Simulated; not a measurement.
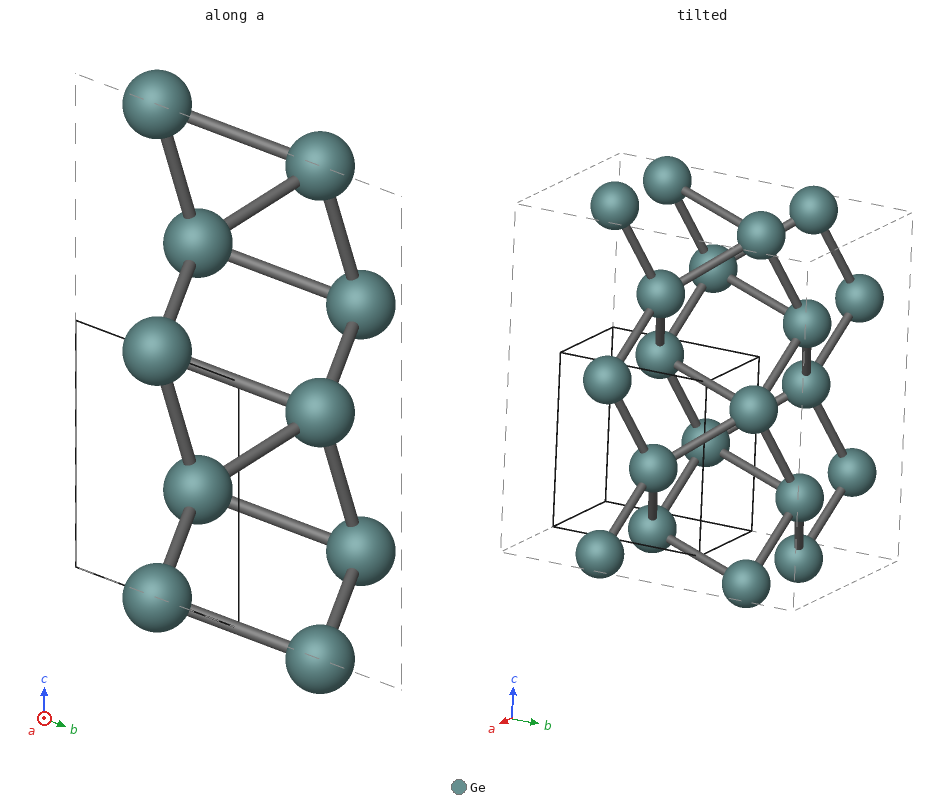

The figure gives a ball-and-stick picture of the atoms, viewed along the a axis and slightly off an axis. A block of 2×2×2 cells is shown, with one simulation cell in solid outline.

The run was set up as follows:
```yaml
crystal:
  lattice:
    - [-2.4972550274, 2.4972550274, 1.4393350225]
    - [2.4972550274, -2.4972550274, 1.4393350225]
    - [2.4972550274, 2.4972550274, -1.4393350225]
  atoms:
    - { symbol: Ge, position: [0.25, 0.75, 0.5] }
    - { symbol: Ge, position: [0.5, 0.5, 0.0] }
basis:
  ecutwfc: 420
kpoints:
  mp_grid: { grid: [20, 20, 20] }
hamiltonian:
  xc: pbesol
scf:
  occupations: { method: gaussian, width: 0.15 }
output:
  forces: true
  stress: true
  eigenvalues: true
```
Run as:
```sh
dft run input.yaml --threads 1 --pin off --max-ram 2560MiB --backend cpu --events-out ev --progress --plain --runs-dir out
```

Calculation details: DFT PBEsol, scalar-relativistic, plane waves, PAW; plane waves to 420 eV, k-grid 20×20×20, Gaussian smearing of 0.15 eV, no spin polarisation.

**What does the calculation say: metal or gapped?**

No gap: in this calculation bands cross the Fermi level.

**What pressure does the calculation give for this cell?**

The computed pressure is 2.2 GPa (compressed: it would expand). The stress isn't hydrostatic: its largest component is 3.4 GPa in size.

Its origin is a structure listed in the Materials Project. The cell was then strained or its atoms displaced on purpose. A calculation with the program used it as input.

Cost: the PBEsol single point behind this (2 atoms in its input) took 18 s of wall time on one thread of Arm Neoverse V1, with a peak memory of 0.58 GiB. The host was shared, and the program was a development build.
